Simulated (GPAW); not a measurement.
# Cr (P-1) in GPAW: single point with LDA

Aim: the single point of Cr with LDA.

Program: GPAW 26.7.0. These are calculated values, not measurements. Logs are shortened: lines on timing, memory, paths and dates and some standing lists are left out, and cuts for length are marked. The log counts tension as positive stress, the text compression.

## (1) The cell of the first run

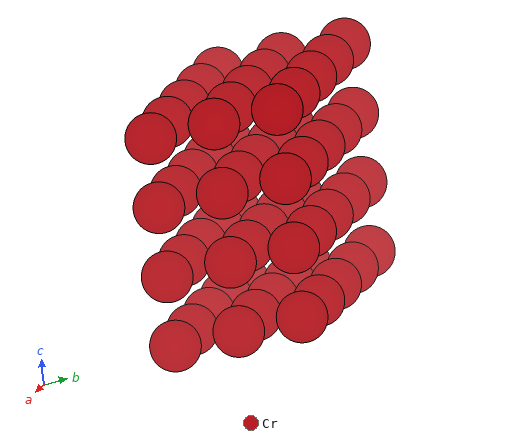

The structure, seen slightly off an axis (chromium red).

This isn't the form of Cr at room conditions, which is bcc.

## (2) Single point, LDA, collinear spin, ferromagnetic start (cell sheared at random, sigma 0.01, atoms nudged by 0.01 Å)

Contents of run.py:

```python
from ase.dft.bandgap import bandgap
from ase.io import read, write
from ase.units import GPa
from gpaw import GPAW, PW

atoms = read('Cr.xyz')
atoms.set_initial_magnetic_moments([4.0])

calc = GPAW(mode=PW(450),
            xc='LDA',
            kpts={'size': (10, 10, 10), 'gamma': True},
            occupations={'name': 'fermi-dirac', 'width': 0.05},
            setups={'Cr': 'v3'},
            nbands=-8,
            maxiter=120,
            txt='gpaw.txt')
atoms.calc = calc
energy = atoms.get_potential_energy()
forces = atoms.get_forces()
stress = atoms.get_stress()
calc.write('gs.gpw')
write('result.traj', atoms)
print(f'Energy: {energy:.6f} eV')
print('Forces (eV/A):')
print(forces.round(4))
print('Stress (GPa):', (stress / GPa).round(3))
print('Moments:', calc.get_magnetic_moments().round(3))
print('Fermi level:', round(calc.get_fermi_level(), 4), 'eV')
print(f'Gap: {bandgap(calc)[0]:.4f} eV, direct: {bandgap(calc, direct=True)[0]:.4f} eV')
```

Contents of Cr.xyz:

```xyz
1
Lattice="-0.0174283700 1.8156326700 1.8106573700 1.8310089900 -0.0170405700 1.8102695700 1.8558983200 1.8401342100 -0.0419299100" Properties=species:S:1:pos:R:3 pbc="T T T"
Cr     0.0000000000      0.0000000000      0.0000000000
```

Potentials or basis: the program's PAW data sets (release 1.2.1) made for this functional, newer versions, pw.

Started as:

```sh
$ OMP_NUM_THREADS=1 python run.py
```

gpaw.txt:

```text
__  _  _
 | _ |_)|_||  |
 |__||  | ||/\| - 26.7.0

Input parameters:
  mode=PW(ecut=450.00000000000006),
  kpts=MonkhorstPack(size=(10, 10, 10), gamma=True),
  maxiter=120,
  nbands=-8,
  occupations=Occupations(name='fermi-dirac', width=0.05),
  setups={'Cr': 'v3'},
  xc=XC(name='LDA')

Diagonalizing LCAO Hamiltonian
Converting LCAO to pw mode

       Cr

Atoms  # Å, Bohr magnetons
|   | symbol |        x |        y |        z |    initial magnetic moments |
|---|--------|----------|----------|----------|-----------------------------|
| 0 |     Cr | 0.000000 | 0.000000 | 0.000000 | ( 0.0000,  0.0000,  4.0000) |

Unit cell  # Å
| periodic |         x |         y |         z |  lengths |    angles |
|----------|-----------|-----------|-----------|----------|-----------|
|      yes | -0.017428 |  1.815633 |  1.810657 | 2.564236 | 60.727312 |
|      yes |  1.831009 | -0.017041 |  1.810270 | 2.574871 | 61.163172 |
|      yes |  1.855898 |  1.840134 | -0.041930 | 2.613850 | 60.861653 |

Number of symmetries: 2
Symmetry operations  # r_c * U_cc + t_c -> r_c
|   | kind |            matrix            |
|---|------|------------------------------|
| 0 |  E   |  1, 0, 0,  0, 1, 0,  0, 0, 1 |
| 1 |  i   | -1, 0, 0,  0,-1, 0,  0, 0,-1 |

BZ-sampling:
  Number of BZ points: 1000
  Number of IBZ points: 504

  Monkhorst-Pack size: [10, 10, 10]
  Monkhorst-Pack shift: [0.05, 0.05, 0.05]

K-points  # in reciprocal-cell coordinates
|     |                                coordinates |     weight |
|-----|--------------------------------------------|------------|
|   0 | (  0.00000000,   0.00000000,   0.00000000) | 0.00100000 |
|   1 | (  0.00000000,   0.00000000,   0.10000000) | 0.00200000 |
|   2 | (  0.00000000,   0.00000000,   0.20000000) | 0.00200000 |
|   3 | (  0.00000000,   0.00000000,   0.30000000) | 0.00200000 |
|   4 | (  0.00000000,   0.00000000,   0.40000000) | 0.00200000 |
|   5 | (  0.00000000,   0.00000000,   0.50000000) | 0.00100000 |
|   6 | (  0.00000000,   0.10000000,  -0.40000000) | 0.00200000 |
|   7 | (  0.00000000,   0.10000000,  -0.30000000) | 0.00200000 |
|   8 | (  0.00000000,   0.10000000,  -0.20000000) | 0.00200000 |
|   9 | (  0.00000000,   0.10000000,  -0.10000000) | 0.00200000 |
| ... |                                            |            |
| 503 | (  0.50000000,   0.50000000,   0.50000000) | 0.00100000 |

Plane wave coefficients: 283
Cutoff: 450.00000000000006 eV

Spin-components: 2 (collinear spins)
Bands:           17
Projectors:      6
Spin-degeneracy: 1
Datatype:        complex128

Parallelization:
  kpt:    1
  domain: 1
  band:   1

Density:
  Valence electrons: 14.0
  Components: 2
  Grid points: [14 14 14]
  Charge: 0.0  # |e|

Potential:
  Grid points: [14 14 14]

species:
  Cr:
    name:    Chromium
    Z:       24.0
    valence: 14
    core:    10
    charge:  0.0  # [|e|]
    compensation charges:
      type: gauss
      rc: 0.32  # [Å]
      lmax: 2
    cutoffs:
      filter: 2.13  # [Å]
      core: 0.92  # [Å]
    projectors
    | kind |    occ | energy [eV] | rcut [Å] |
    |------|--------|-------------|----------|
    |   3s |  2.000 |     -73.560 |    1.058 |
    |   4s |  1.000 |      -4.191 |    1.058 |
    |   3p |  6.000 |     -45.349 |    1.217 |
    |   4p |  0.000 |      -1.079 |    1.217 |
    |   3d |  5.000 |      -3.129 |    1.111 |
    |    d |        |      24.083 |    1.111 |

    Using partial waves for Cr as LCAO basis

Reference energy: -28530.451797  # eV

eigensolver:
  PPCG
  Converge bands: occupied
  niter=2

density mixing:
  MSR1-Mixer
  Pratt-step length: 0.05
  Maximum mixing coefficient: 0.75
  Old densities: 10
  SVD Regularization: 0.005
  Good broyden scale: 1.0
  Trust region scale: 1.0
  Backstep threshold: 4.0
  History deletion threshold: 6.0
  Fourier metric: weight=20.0, sigma=0.015

occupation numbers:
  Fermi-Dirac:
    width: 0.0500  # eV

poisson solver:
  ecut: 3600.0000000000005  # eV

xc functional:
  name: None

convergence criteria:
- Maximum [total energy] change in last 3 cyles: 0.0005 eV / valence electron
- Maximum integral of absolute [dens]ity change: 0.0001 electrons / valence electron
- Maximum integral of absolute [eigenst]ate change: 4e-08 eV^2 / valence electron
maximum number of iterations: 120

SCF iterations
|iter     | |      energy | eigst |  dens |  magmom |
|---------|-|-------------|-------|-------|---------|
|iter:   1| |   -9.013217 | -1.00 |       |  +3.9965|
|iter:   2| |   -9.061985 | -3.77 | -0.84 |  +3.9116|
|iter:   3| |   -9.917371 | -2.69 | -0.85 |  +1.6175|
|iter:   4| |  -10.050404 | -3.16 | -1.32 |  +0.5969|
|iter:   5| |  -10.069481 | -3.15 | -1.56 |  +0.1114|
|iter:   6| |  -10.073405 | -3.58 | -1.60 |  -0.1727|
|iter:   7| |  -10.075353c| -4.80 | -2.06 |  -0.0600|
|iter:   8| |  -10.075721c| -6.16 | -2.62 |  -0.0267|
|iter:   9| |  -10.075784c| -7.15 | -3.01 |  -0.0077|
|iter:  10| |  -10.075785c| -7.84c| -3.52 |  -0.0006|
|iter:  11| |  -10.075785c| -7.95c| -4.49c|  -0.0003|

Converged in 11 steps
Energy contributions relative to reference atoms: (reference = -28530.451797)

Energy contributions:
  Kinetic:          -1.009488
  Coulomb:          -4.829020
  Zero:              0.131285
  External:          0.000000
  Xc:               -4.360977
  Entropy:          -0.015170
  Spinorbit:         0.000000
  ----------------------------
  Free energy:     -10.083370
  Extrapolated:    -10.075785

dipole moment: (-11.955480, -11.855286, -11.660683)  # |e|*Ang

Total magnetic moment: (0.000000, 0.000000, -0.000290)

Local magnetic moments
|        x |        y |         z |
|----------|----------|-----------|
| 0.000000 | 0.000000 | -0.000235 |  # Cr   0

Fermi level: 10.824
Eigenvalues  # (at kpt = [0.000, 0.000, 0.000])
| band index |      eig [eV] | occ [0-1] |      eig [eV] | occ [0-1] |
|------------|---------------|-----------|---------------|-----------|
|          0 |       -60.056 |     1.000 |       -60.057 |     1.000 |
|          1 |       -31.312 |     1.000 |       -31.312 |     1.000 |
|          2 |       -31.272 |     1.000 |       -31.273 |     1.000 |
|          3 |       -31.251 |     1.000 |       -31.252 |     1.000 |
|          4 |         3.502 |     1.000 |         3.502 |     1.000 |
|          5 |        10.242 |     1.000 |        10.242 |     1.000 |
[... 9 lines left out ...]
|         15 |        40.202 |     0.000 |        40.202 |     0.000 |
|         16 |        40.412 |     0.000 |        40.412 |     0.000 |

No gap
No difference between direct/indirect transitions

Forces  # eV/Ang
|       x |       y |       z |
|---------|---------|---------|
| 0.00000 | 0.00000 | 0.00000 |  # Cr   0

Stress tensor  # eV/Ang^3
|        x |        y |        z |
|----------|----------|----------|
| 0.148567 | 0.000640 | 0.011227 |
| 0.000640 | 0.159023 | 0.011912 |
| 0.011227 | 0.011912 | 0.164620 |

# Writing to gs.gpw (mode='')
```

Wall time 2.2 min (1 thread of Arm Neoverse V1, shared host); peak memory 0.23 GiB.

What came out:

```
Free energy            : -10.0834 eV
Pressure               : -25.2 GPa
Band gap on the k mesh : none (metal or under the smearing width)
Net moment             : 0.00 μB per cell
```

Levels at points of the mesh, in eV from the Fermi level:
Spin up:
```csv
k point,band 5,band 6,band 7,band 8,band 9,band 10
"(0.00, 0.00, 0.00)",-7.32,-0.58,-0.41,-0.23,1.15,1.25
"(0.00, 0.00, 0.50)",-3.74,-0.61,-0.37,0.52,2.28,2.35
"(0.00, 0.50, 0.00)",-3.72,-0.75,-0.35,0.81,2.29,2.44
"(0.00, 0.50, 0.50)",-3.88,-3.05,2.29,2.67,2.70,3.36
"(0.50, 0.00, 0.00)",-3.72,-0.69,-0.41,0.81,2.25,2.47
"(0.50, 0.00, 0.50)",-3.88,-3.07,2.29,2.65,2.74,3.55
"(0.50, 0.50, 0.00)",-3.88,-3.07,2.27,2.66,2.74,3.62
"(0.50, 0.50, 0.50)",-3.72,-0.68,-0.51,1.02,2.32,2.49
```
Spin down:
```
           k point  band 4  band 5  band 6  band 7  band 8  band 9  band 10  band 11
(0.00, 0.00, 0.00)  -42.08   -7.32   -0.58   -0.41   -0.23    1.15     1.25    19.57
(0.00, 0.00, 0.50)  -42.16   -3.74   -0.61   -0.37    0.52    2.28     2.35     8.49
(0.00, 0.50, 0.00)  -42.18   -3.72   -0.75   -0.35    0.81    2.29     2.44     8.83
(0.00, 0.50, 0.50)  -42.33   -3.88   -3.05    2.29    2.67    2.70     3.36    11.59
(0.50, 0.00, 0.00)  -42.19   -3.72   -0.69   -0.41    0.81    2.25     2.47     8.83
(0.50, 0.00, 0.50)  -42.34   -3.88   -3.07    2.29    2.65    2.74     3.55    11.78
(0.50, 0.50, 0.00)  -42.37   -3.88   -3.07    2.27    2.66    2.74     3.62    11.84
(0.50, 0.50, 0.50)  -42.21   -3.72   -0.68   -0.51    1.02    2.32     2.49     9.06
```

Caveat: the cutoff is short for stress and forces, so pressures can be off by a GPa or more; the starting moments collapsed, and a magnetic state may lie lower; so large a pressure means that the cell lies far from this level's equilibrium, or that cutoff or potentials fall short.
